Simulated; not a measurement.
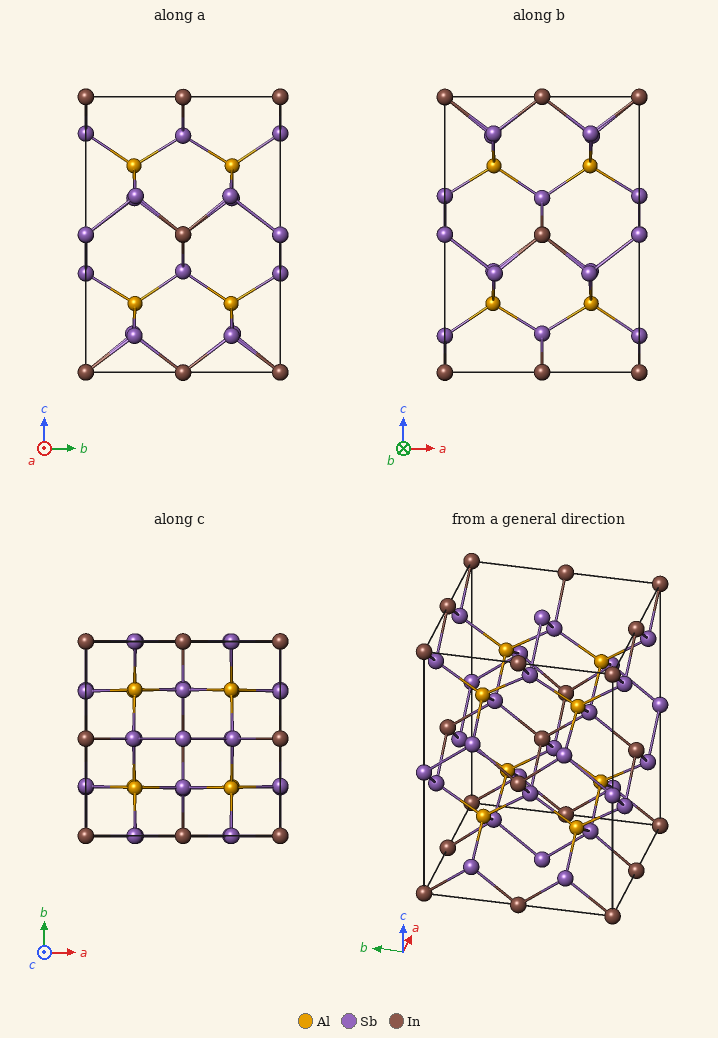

Ball-and-stick representation of a periodic structure, projected along the a axis, along the b axis, along the c axis and from a general direction. Lines trace the edges of the conventional unit cell.

The lattice constants are a = 9.08 Å, b = 9.08 Å, c = 12.86 Å, α = 90.00°, β = 90.00°, γ = 90.00°.

Bond cut-offs: Al–Sb up to 3.38 Å, In–Sb up to 3.58 Å, Sb–Sb up to 3.22 Å (cut-off distances).

The composition is Al$_{4}$In$_{3}$Sb$_{9}$.

> Which Bravais lattice does it have?

Body-centred tetragonal.

> What is In bonded to?

Each In has four Sb in a distorted tetrahedral arrangement at about 2.8 Å.

> What is the coordination of Al?

Each Al has four Sb in a distorted tetrahedral arrangement at about 2.7 Å.

> Does the bonding give isolated units, chains, sheets or a framework?

The bonds build a three-dimensional framework.

Starting structure: a structure listed in the Materials Project, repeated into a supercell with a point defect put in. The atoms were relaxed in a fixed cell with DFT PBE, scalar-relativistic, plane waves, PAW.

Timing: the PBE relaxation behind this (16 atoms in its input) took 3.9 min of wall time on 4 threads of Intel Xeon at 2.5 GHz (Skylake/Cascade Lake), with a peak memory of 2 GiB. The host was shared with other jobs. The program was a development build.
